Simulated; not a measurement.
## Geometry relaxation, with input and output: InGaP$_{2}$

The run: geometry relaxation of InGaP$_{2}$ (R3m, 4 atoms in the cell). Method and program: DFT PBEsol, scalar-relativistic, plane waves, PAW, no spin polarisation.

The structure derives from a Materials Project entry. It belongs to a series of runs on one base structure; here: the database's cell, atoms relaxed. Figures and captions count atoms from 1; the log counts them from 0 in places.

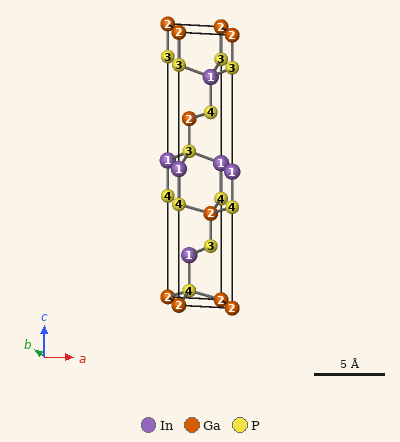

*The structure as given in the input (ball-and-stick view of the cell 3 times as large as that of the calculation, set on its symmetry axes, seen at an oblique angle; atoms are numbered from 1 in the order of the input).*

Near neighbours in the crystal (not all of them lie inside the picture): In has 4 P at 2.52 to 2.58 Å; Ga has 4 P at 2.38 to 2.45 Å; P has 1 Ga at 2.38 Å and 3 In at 2.52 Å; P has 3 Ga at 2.45 Å and 1 In at 2.58 Å.

### The input
```yaml
crystal:
  lattice:
    - [2.0273717651, 1.1705036343, 6.6343427726]
    - [-2.0273717651, 1.1705036343, 6.6343427726]
    - [0.0, -2.3410072687, 6.6343427726]
  atoms:
    - { symbol: In, position: [0.500247, 0.500247, 0.500247] }
    - { symbol: Ga, position: [0.000219, 0.000219, 0.000219] }
    - { symbol: P, position: [0.119575, 0.119575, 0.119575] }
    - { symbol: P, position: [0.629958, 0.629958, 0.629958] }
basis:
  ecutwfc: 420
kpoints:
  mp_grid: { grid: [12, 12, 12] }
hamiltonian:
  xc: pbesol
scf:
  occupations: { method: gaussian, width: 0.02 }
output:
  forces: true
  stress: true
  eigenvalues: true
  write_density: true
  write_potential: true
  elf: true
  volumetric_format: npy
relax:
  adjacent_minimum: "off"
  f_tol: 0.01
  max_steps: 40
```

Run on 1 thread of Intel Xeon @ 2.50GHz (Skylake/Cascade Lake), 64 GiB of memory available, shared host.

Launched with:
```bash
dft run input.yaml --threads 1 --pin off --max-ram 2560MiB --backend cpu --events-out ev --progress --plain --runs-dir out
```

### Log
```
Warning: output.stress: scf.convergence.dr2_threshold = 1e-7 eV (the SCF's general default) is looser than the 4e-10 eV advised for a printed stress (1e-10 eV for each atom of the cell: 4). What an SCF threshold leaves in a stress goes as its square root, and in the free energy as the threshold itself, and one threshold admits the most on a small cell: of the crystals measured, under no hybrid functional and no lock of the moments, on runs that ended without the residual-converged pass, on stresses that held no estimate of that error, the worst erred by over 100 MPa in a component at 1e-7 eV an atom and by under 5 at 1e-10. Every solve of this run answers to scf.convergence.dr2_threshold, and the tensor of one is reported: a single SCF on the reported geometry and on this run's grids (its basis.xc_grid and basis.ecutrho_ratio typed), with scf.convergence.dr2_threshold at 4e-10 eV or tighter, prints it and tightens no other solve. Else set scf.convergence.dr2_threshold to 4e-10 eV or tighter. The threshold is an SCF's pass mark: one that does not reach it within its budget of iterations ends unconverged, or closes short of it on a stop that the run arms, and scf.convergence.dr2_threshold's page says what that costs each kind of run
basis.fft_grid_basis auto: the FFT boxes are laid along the combinations [[1, -1, 0], [0, 1, 0], [0, -1, 1]] of the cell's own vectors, 4.055, 7.035 and 4.055 Å long. The dense box has 30×48×30 points. Along the cell's own vectors, as sized, it would have 48×48×48, 2.56 times as many. Of the 6 symmetry operations that the crystal satisfies within crystal.symmetry.tolerance (time reversal apart; of a slab, those that keep its plane) the dense box along the cell's own vectors carries 6, and the one as laid loses 4 of those. basis.fft_grid_basis: typed keeps the cell's own vectors: state it where this run's energies or levels are differenced outside the engine with another run's, or held beside a run that keeps those vectors. Those combinations have planes normal to reciprocal vector 3, as the cell's own vectors have. Each planar average written beside output.write_density, output.write_potential has a row for each plane of the box: 30. The volumetric files lie along those combinations, not along the cell's own vectors: a cube or XSF file states them, and fields.json those of NumPy files.
Engine: dft, x86_64-unknown-linux-gnu
Pseudopotentials: kind: paw
Pseudopotential: In, paw, valence charge 13, recommended cutoff 420 eV (normal), In.paw
Pseudopotential: Ga, paw, valence charge 13, recommended cutoff 420 eV (normal), Ga.paw
Pseudopotential: P, paw, valence charge 5, recommended cutoff 420 eV (normal), P.paw
Functional definition: PBEsol
  exchange = pbesol_x
  correlation = pbesol_c
Crystal: 4 atoms, lattice volume = 94.462 Å³
Basis set: ecut = 420 eV, 1853 PW (Γ), FFT grids on a1−a2, a2, −a2+a3, exchange–correlation on 60×96×60 points (8 copies of the dense FFT grid, shifted against one another)
Bands: 22, of which v1, the nominal top of the filled ones, is band 18 counted from 1 (17 counted from 0)
Symmetry: 6 space group operations
Space group: R3m (ITA 160), of the structure as read, at distance tolerance 4.6e-5 Å
k-points: 189 of 1728 (time reversal used)
Non-local potential: In, projectors of the file, l = 0: 2, l = 1: 2, l = 2: 2, l = 3: 2
Non-local potential: Ga, projectors of the file, l = 0: 2, l = 1: 2, l = 2: 3, l = 3: 1
Non-local potential: P, projectors of the file, l = 0: 2, l = 1: 2, l = 2: 2
PAW form: soft (Blöchl's): semilocal exchange-correlation on the pseudo side does not see the compensation charge
PAW frozen core: In, regenerated for the run's functional, and the local potential with it (the file was generated under x = pbe(κ = 0.804, μ = 0.2195149727645171), c = pbe(β = 0.06672455060314922))
PAW frozen core: Ga, regenerated for the run's functional, and the local potential with it (the file was generated under x = pbe(κ = 0.804, μ = 0.2195149727645171), c = pbe(β = 0.06672455060314922))
PAW frozen core: P, regenerated for the run's functional, and the local potential with it (the file was generated under x = pbe(κ = 0.804, μ = 0.2195149727645171), c = pbe(β = 0.06672455060314922))
PAW one-centre angular grid: In, 590 points (default); XC on 64 Gauss nodes
PAW one-centre angular grid: Ga, 590 points (default); XC on 64 Gauss nodes
PAW one-centre angular grid: P, 110 points (default); XC on 64 Gauss nodes
Initial density: superposition of atomic densities (neutral atoms: chi_scale 0, normalization atom), corrected by the library's trained network
Initial wavefunctions: pseudopotential atomic-orbital guess
Functional: x = pbesol(κ = 0.804, μ = 0.12345679012345678), c = pbesol(β = 0.046)
SCF iter   1: F=—  HF=-10749.765363 eV  |F-HF|=—  |Δ(HF+E_count)|=         —  Δρ=4.98e-3  dr2=4.16e-2  ethr=1.77e-3  ⟨swp⟩=7.1  Hψ=22503  notcnv=0
preconditioner: auto → Resta (q_TF=auto, 2.323 Å⁻¹)  ε∞=4.0  [insulator: Δε(μ)=0.480 eV  Ē_g=13.344 eV  σ=0.020 eV  W_gap=1.00  n_scr=22 (ndim 8)  ℏωp=22.9 eV  f_vac=0.020  D(μ)=0.00/eV (n_scr^D=0)  ε∞_Penn≈4.0]
SCF iter   2: F=—  HF=-10749.750814 eV  |F-HF|=—  |Δ(HF+E_count)|=   1.45e-2  Δρ=2.27e-3  dr2=7.49e-3  ethr=1.15e-4  ⟨swp⟩=2.3  Hψ=7330  notcnv=0
SCF iter   3: F=—  HF=-10749.749252 eV  |F-HF|=—  |Δ(HF+E_count)|=   1.56e-3  Δρ=7.24e-4  dr2=5.64e-4  ethr=2.08e-5  ⟨swp⟩=2.6  Hψ=8518  notcnv=0
SCF iter   4: F=—  HF=-10749.749181 eV  |F-HF|=—  |Δ(HF+E_count)|=   7.08e-5  Δρ=3.33e-4  dr2=1.73e-4  ethr=1.57e-6  ⟨swp⟩=2.0  Hψ=7807  notcnv=0
SCF iter   5: F=—  HF=-10749.749234 eV  |F-HF|=—  |Δ(HF+E_count)|=   5.32e-5  Δρ=1.27e-4  dr2=2.19e-5  ethr=4.81e-7  ⟨swp⟩=2.0  Hψ=7542  notcnv=0
SCF iter   6: F=-10749.749249 eV  HF=-10749.749247 eV  |F-HF|=1.72e-6  |Δ(HF+E_count)|=   1.31e-5  Δρ=4.23e-5  dr2=2.12e-6  ethr=6.94e-9  ⟨swp⟩=12.8  Hψ=38599  notcnv=0
SCF 1 converged in 6 iterations: F = -10749.749249 eV  dr2 = 2.12e-6
  greatest PAW one-centre occupation: 0.994 electrons in one spin orbital (limit 2), on the Ga atom at site 1 (counted from 0), in its partial waves of l = 2
relax step   1: F+E_penalty+E_count = -10749.74924886 eV  Δ(F+E_penalty+E_count) = +0.000e0 eV  max|allowed force component| = 5.714e-2 eV/Å  Δτ_max = 0.0000 Å  (6 SCF iters, dr2 threshold 2.50e-6 eV, accepted)
Initial density: handed on by an earlier stage of this run
Initial wavefunctions: those handed on with the density
iter 1 solved again at ethr=1.25e-7 eV; its pass at ethr=3.10e-3 eV (dr2=4.50e-5 eV) is discarded
SCF iter   1: F=—  HF=-10749.749425 eV  |F-HF|=—  |Δ(HF+E_count)|=         —  Δρ=2.23e-4  dr2=4.91e-5  ethr=1.25e-7  ⟨swp⟩=3.0  Hψ=16036  notcnv=0
preconditioner: auto → Resta (q_TF=auto, 2.323 Å⁻¹)  ε∞=3.9  [insulator: Δε(μ)=0.474 eV  Ē_g=13.354 eV  σ=0.020 eV  W_gap=1.00  n_scr=22 (ndim 8)  ℏωp=22.9 eV  f_vac=0.011  D(μ)=0.00/eV (n_scr^D=0)  ε∞_Penn≈3.9]
SCF iter   2: F=—  HF=-10749.749416 eV  |F-HF|=—  |Δ(HF+E_count)|=   9.12e-6  Δρ=1.07e-4  dr2=7.25e-6  ethr=1.25e-7  ⟨swp⟩=2.1  Hψ=6462  notcnv=0
SCF iter   3: F=—  HF=-10749.749416 eV  |F-HF|=—  |Δ(HF+E_count)|=   7.50e-7  Δρ=3.43e-5  dr2=9.48e-7  ethr=2.01e-8  ⟨swp⟩=2.5  Hψ=7656  notcnv=0
SCF iter   4: F=—  HF=-10749.749417 eV  |F-HF|=—  |Δ(HF+E_count)|=   3.71e-7  Δρ=1.41e-5  dr2=1.58e-7  ethr=5.67e-10  ⟨swp⟩=12.0  Hψ=38434  notcnv=0
SCF iter   5: F=-10749.749417 eV  HF=-10749.749417 eV  |F-HF|=1.65e-8  |Δ(HF+E_count)|=   5.73e-8  Δρ=4.18e-6  dr2=1.92e-8  ethr=4.39e-10  ⟨swp⟩=9.8  Hψ=29899  notcnv=0
SCF 2 converged in 5 iterations: F = -10749.749417 eV  dr2 = 1.92e-8
  Residual-converged pass: ⟨swp⟩=1.0  Hψ=4914  notcnv=0  max |occ|·‖R‖ = 7.1e-9 eV (tolerance 1.0e-8 eV)  dr2=1.92e-8  dr2_onsite=5.52e-10  max |Δocc| = 6.7e-73
relax step   2: F+E_penalty+E_count = -10749.74941682 eV  Δ(F+E_penalty+E_count) = -1.680e-4 eV  max|allowed force component| = 1.349e-2 eV/Å  Δτ_max = 0.0054 Å  (5 SCF iters, dr2 threshold 2.04e-7 eV, accepted)
SCF iter   1: F=—  HF=-10749.749431 eV  |F-HF|=—  |Δ(HF+E_count)|=         —  Δρ=4.45e-5  dr2=2.14e-6  ethr=5.66e-8  ⟨swp⟩=3.2  Hψ=11511  notcnv=0
preconditioner: auto → Resta (q_TF=auto, 2.323 Å⁻¹)  ε∞=3.9  [insulator: Δε(μ)=0.476 eV  Ē_g=13.354 eV  σ=0.020 eV  W_gap=1.00  n_scr=22 (ndim 8)  ℏωp=22.9 eV  f_vac=0.011  D(μ)=0.00/eV (n_scr^D=0)  ε∞_Penn≈3.9]
SCF iter   2: F=—  HF=-10749.749429 eV  |F-HF|=—  |Δ(HF+E_count)|=   2.04e-6  Δρ=2.09e-5  dr2=2.51e-7  ethr=5.94e-9  ⟨swp⟩=2.3  Hψ=7833  notcnv=0
SCF iter   3: F=-10749.749429 eV  HF=-10749.749429 eV  |F-HF|=1.86e-9  |Δ(HF+E_count)|=   8.21e-9  Δρ=6.30e-6  dr2=2.18e-8  ethr=2.78e-10  ⟨swp⟩=11.5  Hψ=30745  notcnv=0
SCF 3 converged in 3 iterations: F = -10749.749429 eV  dr2 = 2.18e-8
relax step   3: F+E_penalty+E_count = -10749.74942867 eV  Δ(F+E_penalty+E_count) = -1.185e-5 eV  max|allowed force component| = 2.600e-3 eV/Å  Δτ_max = 0.0011 Å  (3 SCF iters, accepted)
```

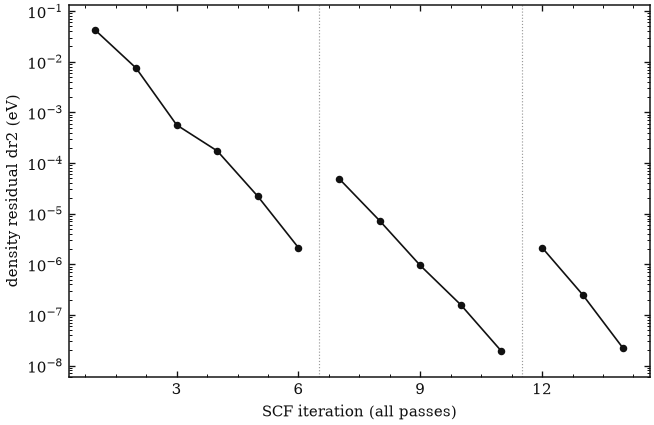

*Convergence of the self-consistent field: density residual dr2 against the SCF iteration. The dotted lines part the SCF passes of the relaxation: geometry steps, rejected trials and re-solves on a re-selected basis.*

The passes take 6, 5 and 3 iterations.

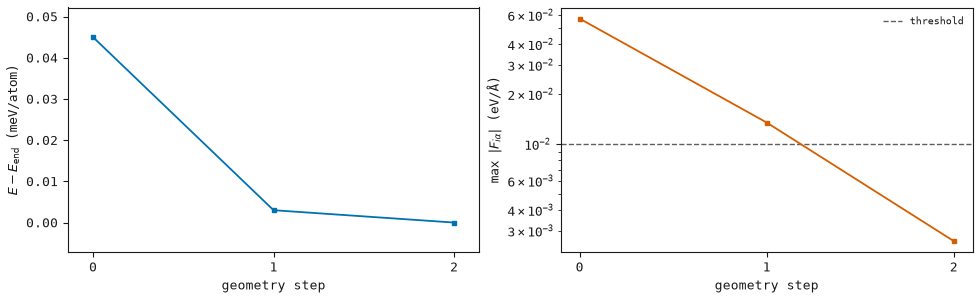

*Progress of the relaxation, step by step (the first geometry is step 0 here and step 1 in the log).*

P4 moves most: 0.004 Å. Largest moves by element: P 0.004 Å, In 0.003 Å, Ga 0.001 Å. The cell doesn't change. Among the contacts that change: In1–P4 2.582 → 2.575 Å. The space group stays R3m (No. 160). The energy falls by next to nothing (0.0 meV per atom) in 2 geometry steps. Largest force component: 0.057 eV/Å at the start, 0.0026 eV/Å at the end. (Atoms are counted from 1 in the order of the input.)

```
SCF converged after 3 iterations
Free energy (F): -10749.749429 eV
Harris-Foulkes:  -10749.749429 eV  (|F-HF|=1.86e-9)
Internal energy: -10749.749429 eV  (E = F + TS)
E sigma→0 (E₀):  -10749.749429 eV
Fermi energy:    6.783025 eV
--- Per-component energies (eV) ---
  E_band       = -128.685901
  E_kinetic    = 497.107641
  E_local      = -3666.971017  (includes V_loc(G=0)·N_el)
  E_nonlocal   = 862.900095
  E_hartree    = 1593.726508
  E_xc         = -402.389231
  E_vxc        = -277.370610  (∫ρ·V_xc dr)
  E_paw        = -7143.259026  (= ΣΔE_a)
  E_vpaw       = -731.806102  (= ΣTr[D̂ρ^β])
  E_aug_tail   = -0.000082  (compensation charges beyond the density's cutoff)
  E_ewald      = -2492.055391
  E_core_change = 1.191072  (= ΣΔE_core)
  E_smearing   = -0.000000  (= −TS)
  E_closure    = -0.000000  (closes the sum)
  Σ components = -10749.749429   (vs F -10749.749429, Δ=0.00e0)
--- Forces (eV/Å), atoms counted from 1 ---
  atom   1  In     0.00000000    -0.00000000     0.00007572
  atom   2  Ga     0.00000000    -0.00000000     0.00260182
  atom   3  P      0.00000000     0.00000000    -0.00235004
  atom   4  P      0.00000000     0.00000000    -0.00031969
  max |Σ_I F_I| component: 7.81e-6 eV/Å
--- Stress (GPa, compression-positive) ---
       -2.642053       0.000000       0.000000
        0.000000      -2.642053      -0.000000
        0.000000      -0.000000      -2.512476
  P = ⅓ Tr σ = -2.5989 GPa (-25.989 kbar)
--- Band table (eV; the first three rows and the last of 189) ---
  k-point 0: bands = ["-8.1536", "-8.0962", "-8.0962", "-8.0378", "-8.0378", "-7.6381", "-7.5791", "-7.5791", "-7.4366", "-7.4366", "-5.2775", "-3.4656", "0.4020", "5.3757", "5.3757", "6.3552", "6.5447", "6.5447", "7.0208", "8.0564", "10.2880", "10.2880"]
  k-point 1: bands = ["-8.1529", "-8.0983", "-8.0945", "-8.0386", "-8.0376", "-7.6400", "-7.5806", "-7.5744", "-7.4393", "-7.4361", "-5.2032", "-3.4165", "0.4475", "4.7882", "5.2881", "5.7479", "6.2914", "6.3888", "7.7159", "8.5161", "10.1662", "10.5117"]
  k-point 2: bands = ["-8.1514", "-8.1038", "-8.0899", "-8.0406", "-8.0369", "-7.6514", "-7.5783", "-7.5622", "-7.4464", "-7.4342", "-4.9856", "-3.2783", "0.5609", "3.8289", "4.6408", "5.0722", "5.9697", "6.0225", "8.4456", "9.1530", "9.9762", "10.8343"]
  k-point 188: bands = ["-8.1516", "-8.0955", "-8.0955", "-8.0372", "-8.0372", "-7.6438", "-7.5802", "-7.5802", "-7.4370", "-7.4370", "-4.7241", "-4.4275", "2.6380", "2.9651", "5.5920", "5.5920", "6.1618", "6.1618", "7.6183", "8.7724", "10.7676", "10.7676"]
--- Relaxed structure (3 steps of the walk, 3 accepted, 0 SCFs on fresh bases) ---
  F+E_penalty+E_count = -10749.74942867 eV   max|allowed force component| = 2.600e-3 eV/Å
  atoms:
    - { symbol: In, position: [0.5003732496126759, 0.5003732496126759, 0.500373249612676] }
    - { symbol: Ga, position: [0.0002504425876897968, 0.0002504425876897968, 0.0002504425876897968] }
    - { symbol: P, position: [0.11963295966533682, 0.11963295966533682, 0.11963295966533687] }
    - { symbol: P, position: [0.6297423481342973, 0.6297423481342973, 0.6297423481342975] }
```

### Trajectory as extended XYZ (Å, eV, eV/Å), 3 frames, from step=1 to step=3
```
4
Lattice="2.0274 1.1705 6.6343 -2.0274 1.1705 6.6343 0.0000 -2.3410 6.6343" Properties=species:S:1:pos:R:3:forces:R:3 step=1 energy=-10749.74925
In    0.0000    0.0000    9.9564    0.0000   0.0000   0.0382
Ga    0.0000    0.0000    0.0044    0.0000   0.0000   0.0126
P     0.0000    0.0000    2.3799    0.0000   0.0000   0.0063
P     0.0000    0.0000   12.5381    0.0000   0.0000  -0.0571
4
Lattice="2.0274 1.1705 6.6343 -2.0274 1.1705 6.6343 0.0000 -2.3410 6.6343" Properties=species:S:1:pos:R:3:forces:R:3 step=2 energy=-10749.74942
In    0.0000    0.0000    9.9594    0.0000   0.0000  -0.0074
Ga    0.0000    0.0000    0.0050    0.0000   0.0000   0.0026
P     0.0000    0.0000    2.3816    0.0000   0.0000  -0.0087
P     0.0000    0.0000   12.5327    0.0000   0.0000   0.0135
4
Lattice="2.0274 1.1705 6.6343 -2.0274 1.1705 6.6343 0.0000 -2.3410 6.6343" Properties=species:S:1:pos:R:3:forces:R:3 step=3 energy=-10749.74943
In    0.0000    0.0000    9.9589    0.0000   0.0000   0.0001
Ga    0.0000    0.0000    0.0050    0.0000   0.0000   0.0026
P     0.0000    0.0000    2.3811    0.0000   0.0000  -0.0024
P     0.0000    0.0000   12.5338    0.0000   0.0000  -0.0003
```

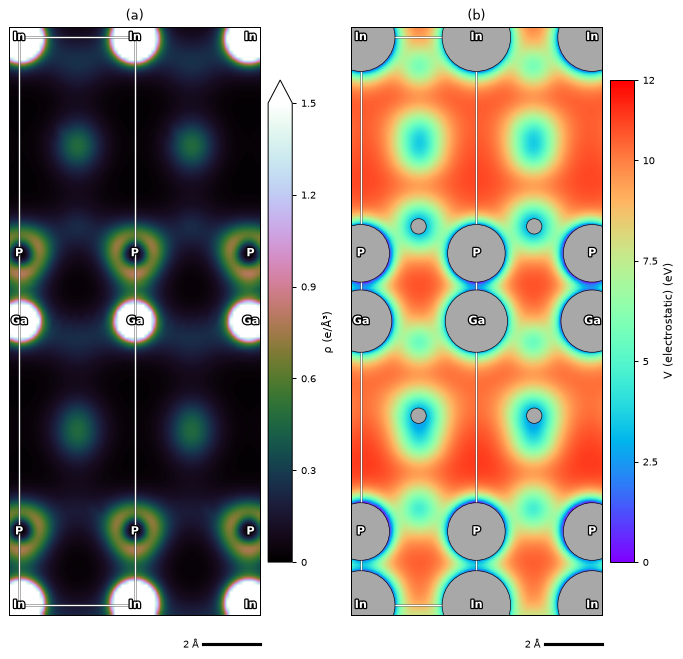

*(a) valence pseudo-density; (b) electrostatic potential energy of an electron on the (100) plane of the conventional cell. Grey discs, where drawn, cover atomic cores.*

The section cuts through In, Ga and P sites. Ga–P (2.38 Å): ρ is about 0.53 e/Å³ halfway. In–P (2.57 Å): the density is about 0.43 e/Å³ at the midpoint. Away from the nuclei the density in this plane falls to 0.01 e/Å³ at its lowest. Outside the cores the potential energy rises away from the atoms and is highest about 2.4 Å from the nearest atoms; outside the discs it spans about 10 eV, and its zero is arbitrary. The plotted fields are those of the smooth pseudo-waves, so they aren't physical inside the PAW spheres.

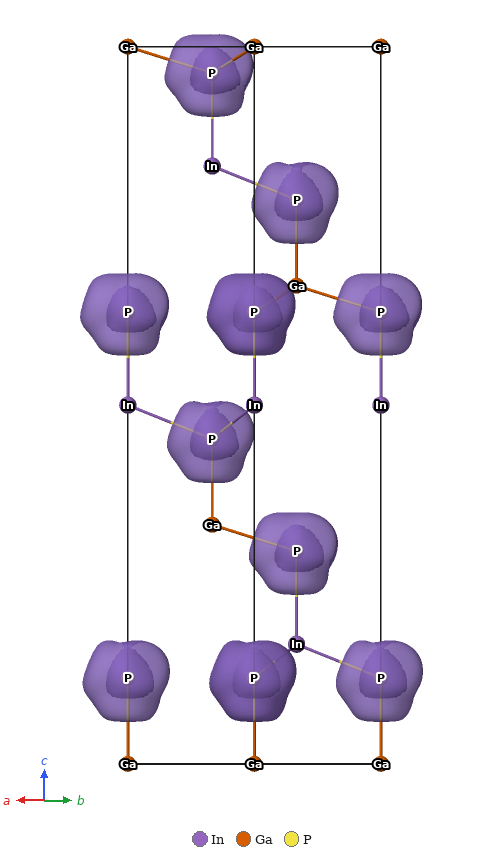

*Isosurface of the electron localisation function at 0.7 (purple), seen along [110]. Core shells and regions of very low density are left out. Sticks mark near contacts. The outline is the cell set on symmetry axes.*

Profiles from the grid: Ga–P (2.38 Å): the ELF peaks at about 0.90 between the atoms, which marks a shared electron pair. In–P (2.52 Å): the ELF is about 0.55 at the midpoint.

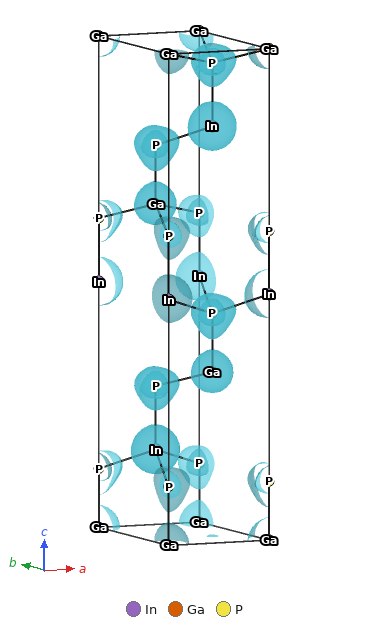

*Isosurface of the valence charge density (pseudo) at 0.6 e/Å³ (cyan), seen at an oblique angle. Sticks mark near contacts. The outline is the cell set on symmetry axes.*

At this value the density breaks into separate islands; it holds about 60 % of the electrons treated as valence (semicore included). It is pinched off along the Ga–P (2.38 Å), In–P (2.52 Å), Ga–P (2.46 Å) and In–P (2.57 Å) contacts. On the grid the lowest density along these lines, outside the cores, is 0.51 e/Å³ (Ga–P, 2.38 Å), 0.46 e/Å³ (In–P, 2.52 Å), 0.45 e/Å³ (Ga–P, 2.46 Å) and 0.43 e/Å³ (In–P, 2.57 Å).

### Key numbers

```tsv
quantity	value
outcome	converged
space group (tolerance 0.01 Å)	R3m (160)
electrons treated	36
free energy	−10749.7494 eV
Fermi energy	6.783 eV
gap on the k-point mesh	0.48 eV
pressure	−2.60 GPa
final volume	94.46 Å³
largest force (length of the vector) at the end	0.003 eV/Å
final cell	a = 7.035 Å, b = 7.035 Å, c = 7.035 Å, α = 33.50°, β = 33.50°, γ = 33.50°
wall time	1.9 min
peak memory	0.69 GiB
```

Warnings of the run: the SCF threshold is looser than advised for the printed stress.
